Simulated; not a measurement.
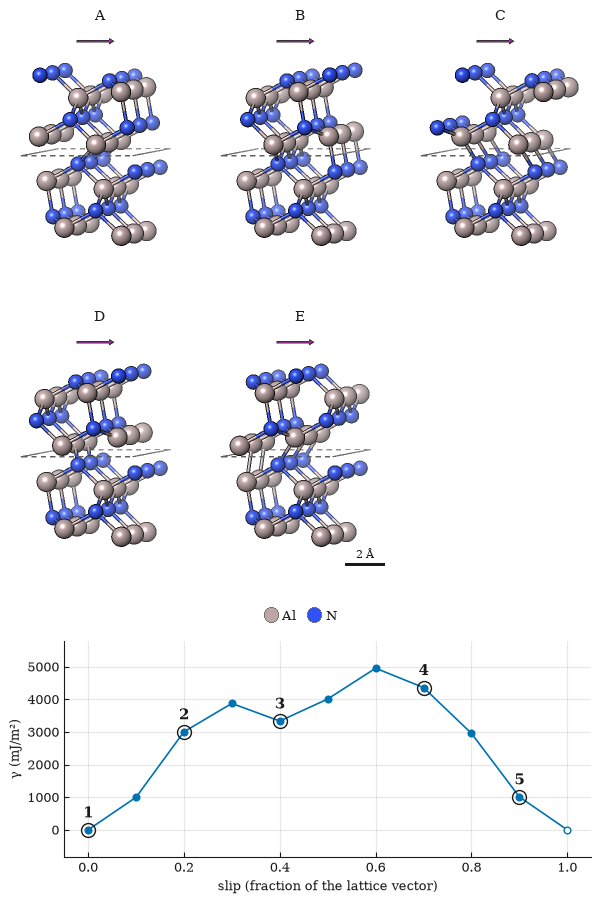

A scan of a crystal of AlN (P6_3mc): the crystal above a cut along the (1 0 1) plane of the conventional cell (between a plane of N below and one of Al above, 1.08 Å apart) is slid rigidly by fractions of an in-plane lattice vector 5.91 Å long (a generalised stacking fault). One cut stands in each cell, which starts 9.5 Å high; nothing is relaxed, and the dashed outline marks the cut, the arrow on top the direction of slip. The frames are shuffled; the numbered points of the plot belong to them. Hollow markers are points alike by symmetry, not computed again. The picture is a ball-and-stick view of the layers on both sides of the cut, seen from the side, nearly along the cut plane.

These are results of an electronic-structure code, DFT PBE, scalar-relativistic, plane waves, PAW, not measurements. Settings: plane-wave cutoff 420 eV; k-point mesh 4 × 8 × 3; occupations gaussian; smearing width 0.05 eV; no spin polarisation. Energies (free energies at the smearing named) are counted from the relaxed crystal.

**Which frame belongs to which numbered point?**

Point 1 is frame B (the slip 0.00, 0 mJ/m²); 2 is frame A (the slip 0.20, 3007 mJ/m²); 3 is frame C (the slip 0.40, 3334 mJ/m²); 4 is frame E (the slip 0.70, 4361 mJ/m²); 5 is frame D (the slip 0.90, 1011 mJ/m²). The curve starts and ends at zero, since a full lattice vector restores the crystal. Its highest computed point is 4954 mJ/m² at slip 0.60. The local minimum at 0.40 (3334 mJ/m²) is a metastable fault on this line; the lower of the two humps that part it from the perfect crystal is 3875 mJ/m² high. The path isn't symmetric about half-way. Relaxation across the fault would lower the values.

Time and hardware: 10 of the runs behind this (PBE single point; inputs of 16 atoms) took 6.5 to 11 s of wall time each (median 7.5 s), on 2 threads of Intel Xeon Platinum 8581C (Emerald Rapids). Launch command: `dft run input.yaml --threads 2 --pin off --max-ram 5120MiB --backend cpu --events-out ev --progress --plain --runs-dir out`. The hosts were shared with other jobs. The program was a development build.
